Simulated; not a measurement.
**Two runs on BN**

System: BN (Pm, 4 atoms in the cell).
Method of run A: DFT PBEsol, scalar-relativistic, plane waves, PAW, no spin polarisation.

The structure derives from an entry of the Crystallography Open Database. Text and figures count atoms from 1; the logs count them from 0 in places.

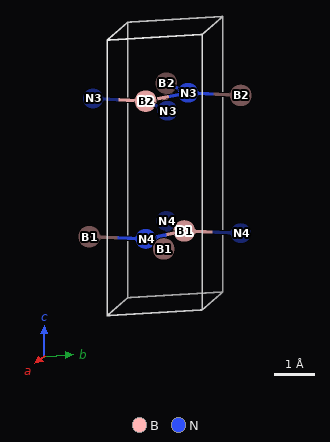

Fig. 1: The structure as given in the input (ball-and-stick view of the cell of the calculation, seen slightly off an axis; neighbours outside the cell are drawn fainter; atoms are numbered from 1 in the order of the input). Near neighbours in the crystal (not all of them lie inside the picture): B has 3 N at 1.37 to 1.55 Å; N has 3 B at 1.37 to 1.55 Å.

Input, run A:
```yaml
crystal:
  lattice:
    - [2.5043488457, 0.0, 0.0]
    - [-1.2521744229, 2.1688297203, 0.0]
    - [0.0, 0.0, 7.0190956742]
  atoms:
    - { symbol: B, position: [0.3333333333, 0.6666666667, 0.25] }
    - { symbol: B, position: [0.6666666667, 0.3333333333, 0.75] }
    - { symbol: "N", position: [0.319908055, 0.7033452091, 0.75] }
    - { symbol: "N", position: [0.6666666667, 0.3333333333, 0.25] }
basis:
  ecutwfc: 420
kpoints:
  mp_grid: { grid: [12, 12, 4] }
hamiltonian:
  xc: pbesol
scf:
  occupations: { method: gaussian, width: 0.05 }
output:
  forces: true
  stress: true
  eigenvalues: true
```

Launched with:
```bash
dft run input.yaml --threads 1 --pin off --max-ram 2560MiB --backend cpu --events-out ev --progress --plain --runs-dir out
```

Hardware: 1 thread of AMD EPYC (Zen 3), 32 GiB of memory available, shared host.

Output, shortened to warnings, some set-up lines, iterations and results (run A):
```
Basis set: ecut = 420 eV, 761 PW (Γ), exchange–correlation on 36×36×96 points (8 copies of the dense FFT grid, shifted against one another)
Symmetry: 2 space group operations
k-points: 222 of 576 (time reversal used)
Initial density: superposition of atomic densities (neutral atoms: chi_scale 0, normalization atom), corrected by the library's trained network
[...]
SCF iter   1: F=—  HF=-1067.322276 eV  |F-HF|=—  |Δ(HF+E_count)|=         —  Δρ=8.39e-3  dr2=2.35e-2  ethr=1.77e-3  ⟨swp⟩=6.6  Hψ=16573  notcnv=0
SCF iter   2: F=—  HF=-1067.316670 eV  |F-HF|=—  |Δ(HF+E_count)|=   5.61e-3  Δρ=3.01e-3  dr2=2.35e-3  ethr=1.47e-4  ⟨swp⟩=2.5  Hψ=6794  notcnv=0
SCF iter   3: F=—  HF=-1067.316127 eV  |F-HF|=—  |Δ(HF+E_count)|=   5.43e-4  Δρ=8.87e-4  dr2=1.56e-4  ethr=1.47e-5  ⟨swp⟩=2.3  Hψ=4405  notcnv=0
SCF iter   4: F=—  HF=-1067.316215 eV  |F-HF|=—  |Δ(HF+E_count)|=   8.83e-5  Δρ=1.44e-4  dr2=2.81e-6  ethr=9.75e-7  ⟨swp⟩=2.7  Hψ=4493  notcnv=0
SCF iter   5: F=—  HF=-1067.316244 eV  |F-HF|=—  |Δ(HF+E_count)|=   2.87e-5  Δρ=1.90e-5  dr2=7.77e-8  ethr=1.76e-8  ⟨swp⟩=2.2  Hψ=4058  notcnv=0
SCF iter   6: F=-1067.316244 eV  HF=-1067.316244 eV  |F-HF|=4.91e-9  |Δ(HF+E_count)|=   6.14e-8  Δρ=8.16e-6  dr2=1.74e-8  ethr=4.86e-10  ⟨swp⟩=2.8  Hψ=10603  notcnv=0
SCF 1 converged in 6 iterations: F = -1067.316244 eV  dr2 = 1.74e-8
SCF converged after 6 iterations
Free energy (F): -1067.316244 eV
Harris-Foulkes:  -1067.316244 eV  (|F-HF|=4.91e-9)
Internal energy: -1067.316244 eV  (E = F + TS)
E sigma→0 (E₀):  -1067.316244 eV
Fermi energy:    6.131183 eV
--- Per-component energies (eV) ---
  E_band       = -48.469845
  E_kinetic    = 365.838373
  E_local      = -750.691517  (includes V_loc(G=0)·N_el)
  E_nonlocal   = 116.289951
  E_hartree    = 246.715130
  E_xc         = -182.404396
  E_vxc        = -227.279783  (∫ρ·V_xc dr)
  E_paw        = -397.953229  (= ΣΔE_a)
  E_vpaw       = -46.056553  (= ΣTr[D̂ρ^β])
  E_aug_tail   = 0.000192  (compensation charges beyond the density's cutoff)
  E_ewald      = -465.196367
  E_core_change = 0.085620  (= ΣΔE_core)
  E_smearing   = -0.000000  (= −TS)
  E_closure    = -0.000000  (closes the sum)
  Σ components = -1067.316244   (vs F -1067.316244, Δ=0.00e0)
--- Forces (eV/Å), atoms counted from 1 ---
  atom   1  B     -0.00153237     0.00114317     0.00000000
  atom   2  B     -2.49825211     3.33532954     0.00000000
  atom   3  N      2.49960130    -3.33864655     0.00000000
  atom   4  N      0.00016798     0.00219467     0.00000000
  max |Σ_I F_I| component: 2.08e-5 eV/Å
--- Stress (GPa, compression-positive) ---
       -1.448607       3.690385       0.000000
        3.690332       7.745421       0.000000
        0.000000       0.000000       0.030176
  P = ⅓ Tr σ = 2.1090 GPa (21.090 kbar)
```

For run B the input was changed thus:
```diff
+  symmetry: { detect: false }
+  initial_density: { chi_scale: 0.3 }
```

What does this change do to the results?

Both reach the same energy, so the change doesn't alter the result. The SCF takes 8 iterations against 6. The irreducible k-points go from 222 to 292. On the same kind of shared host run B took about 1.7 times as long. The two runs start from different initial densities, which also moves the count.

Output, shortened to warnings, some set-up lines, iterations and results (run B):
```
Basis set: ecut = 420 eV, 761 PW (Γ), exchange–correlation on 36×36×96 points (8 copies of the dense FFT grid, shifted against one another)
Symmetry: 1 space group operations
k-points: 292 of 576 (time reversal used)
Initial density: superposition of atomic densities (chi_scale 0.3, normalization cell, long waves kept (reshape's long-wave potential 0.03 eV rms))
[...]
SCF iter   1: F=—  HF=-1068.914376 eV  |F-HF|=—  |Δ(HF+E_count)|=         —  Δρ=1.09e-1  dr2=4.16e0  ethr=3.10e-3  ⟨swp⟩=6.4  Hψ=21314  notcnv=0
SCF iter   2: F=—  HF=-1067.470885 eV  |F-HF|=—  |Δ(HF+E_count)|=    1.44e0  Δρ=5.22e-2  dr2=5.27e-1  ethr=3.10e-3  ⟨swp⟩=3.0  Hψ=10407  notcnv=0
SCF iter   3: F=—  HF=-1067.329176 eV  |F-HF|=—  |Δ(HF+E_count)|=   1.42e-1  Δρ=1.69e-2  dr2=7.20e-2  ethr=3.10e-3  ⟨swp⟩=2.5  Hψ=7626  notcnv=0
SCF iter   4: F=—  HF=-1067.315873 eV  |F-HF|=—  |Δ(HF+E_count)|=   1.33e-2  Δρ=3.33e-3  dr2=1.77e-3  ethr=4.50e-4  ⟨swp⟩=2.7  Hψ=7898  notcnv=0
SCF iter   5: F=—  HF=-1067.316222 eV  |F-HF|=—  |Δ(HF+E_count)|=   3.48e-4  Δρ=1.79e-4  dr2=8.55e-6  ethr=1.10e-5  ⟨swp⟩=2.0  Hψ=5950  notcnv=0
SCF iter   6: F=—  HF=-1067.316244 eV  |F-HF|=—  |Δ(HF+E_count)|=   2.19e-5  Δρ=4.54e-5  dr2=4.99e-7  ethr=5.34e-8  ⟨swp⟩=2.3  Hψ=5893  notcnv=0
SCF iter   7: F=—  HF=-1067.316244 eV  |F-HF|=—  |Δ(HF+E_count)|=   6.86e-8  Δρ=3.30e-5  dr2=3.39e-7  ethr=6.25e-10  ⟨swp⟩=6.9  Hψ=19863  notcnv=0
SCF iter   8: F=-1067.316244 eV  HF=-1067.316244 eV  |F-HF|=6.41e-9  |Δ(HF+E_count)|=   9.23e-8  Δρ=5.66e-6  dr2=9.57e-9  ethr=6.25e-10  ⟨swp⟩=2.7  Hψ=13710  notcnv=0
SCF 1 converged in 8 iterations: F = -1067.316244 eV  dr2 = 9.57e-9
SCF converged after 8 iterations
Free energy (F): -1067.316244 eV
Harris-Foulkes:  -1067.316244 eV  (|F-HF|=6.41e-9)
Internal energy: -1067.316244 eV  (E = F + TS)
E sigma→0 (E₀):  -1067.316244 eV
Fermi energy:    6.131062 eV
--- Per-component energies (eV) ---
  E_band       = -48.469710
  E_kinetic    = 365.838064
  E_local      = -750.690669  (includes V_loc(G=0)·N_el)
  E_nonlocal   = 116.289808
  E_hartree    = 246.714611
  E_xc         = -182.404338
  E_vxc        = -227.279710  (∫ρ·V_xc dr)
  E_paw        = -397.953165  (= ΣΔE_a)
  E_vpaw       = -46.056522  (= ΣTr[D̂ρ^β])
  E_aug_tail   = 0.000192  (compensation charges beyond the density's cutoff)
  E_ewald      = -465.196367
  E_core_change = 0.085620  (= ΣΔE_core)
  E_smearing   = -0.000000  (= −TS)
  E_closure    = -0.000000  (closes the sum)
  Σ components = -1067.316244   (vs F -1067.316244, Δ=0.00e0)
--- Forces (eV/Å), atoms counted from 1 ---
  atom   1  B     -0.00153282     0.00114329     0.00000031
  atom   2  B     -2.49820787     3.33528677    -0.00000022
  atom   3  N      2.49958859    -3.33864895     0.00000013
  atom   4  N      0.00016916     0.00219384    -0.00000009
  max |Σ_I F_I| component: 2.51e-5 eV/Å
--- Stress (GPa, compression-positive) ---
       -1.448084       3.690276       0.000000
        3.690223       7.745792       0.000000
        0.000000       0.000000       0.030540
  P = ⅓ Tr σ = 2.1094 GPa (21.094 kbar)
```

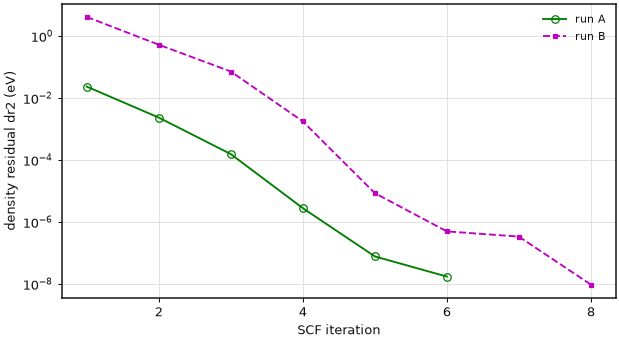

Fig. 2: Convergence of the two runs: density residual dr2 against the SCF iteration. Run A takes 6 iterations in all, and run B takes 8.

The two runs side by side:

| quantity | run A | run B |
| --- | --- | --- |
| outcome | converged | converged |
| free energy per atom (eV) | −266.8291 | −266.8291 |
| gap on the mesh (eV) | 4.07 | 4.07 |
| pressure (GPa) | 2.11 | 2.11 |
| largest force (eV/Å) | 4.171 | 4.171 |
| SCF iterations | 6 | 8 |
| irreducible k-points | 222 | 292 |
| plane waves at Γ | 761 | 761 |
| wall time (shared host) | 8.1 s | 14 s |
